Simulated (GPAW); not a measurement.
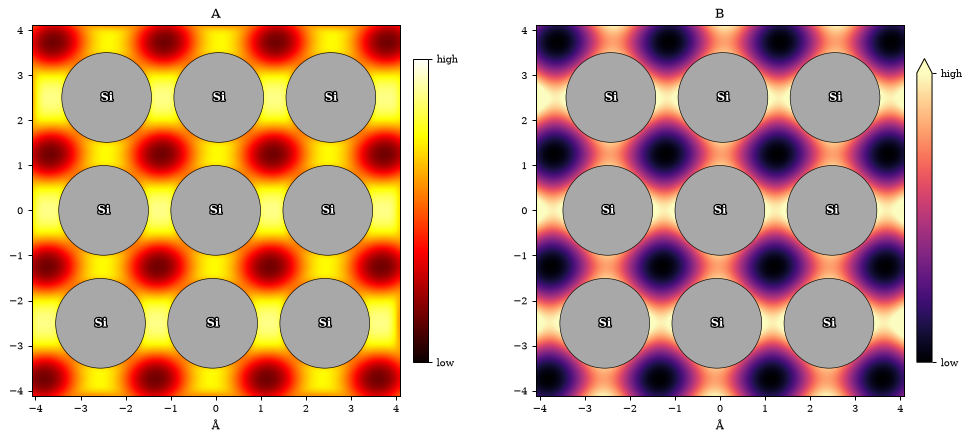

Si: 2 fields on the (001) plane of the conventional cell, with unlabelled colour scales. Grey discs cover the atomic cores.

Space group P-1; a cell that goes back to a database of computed crystals (as listed there, or changed since), not necessarily the ambient phase; computed pressure about 4 GPa in this cell.

Level of theory: Kohn-Sham DFT of a periodic cell, PBE, GPAW PAW data sets (gpaw-data 1.2.1) in GPAW.

```
CELL_PARAMETERS angstrom
-0.00727 0.04195 2.48776
1.25583 2.16952 0.03507
-1.40715 2.25901 0.04190
ATOMIC_POSITIONS crystal
Si 0.00000 0.00000 0.00000
```

> The panels show electron localisation function and valence pseudo-density in some order. Assign them.

Panel A: electron localisation function. Panel B: valence pseudo-density. From the grid: Si–Si (2.51 Å): ρ at the midpoint is about 0.39 e/Å³; the ELF peaks at about 0.75 between the atoms.

Cost: the PBE single point behind this needed 38 s of wall time on one thread of Arm Neoverse V2. The host was shared, so the time is rough.
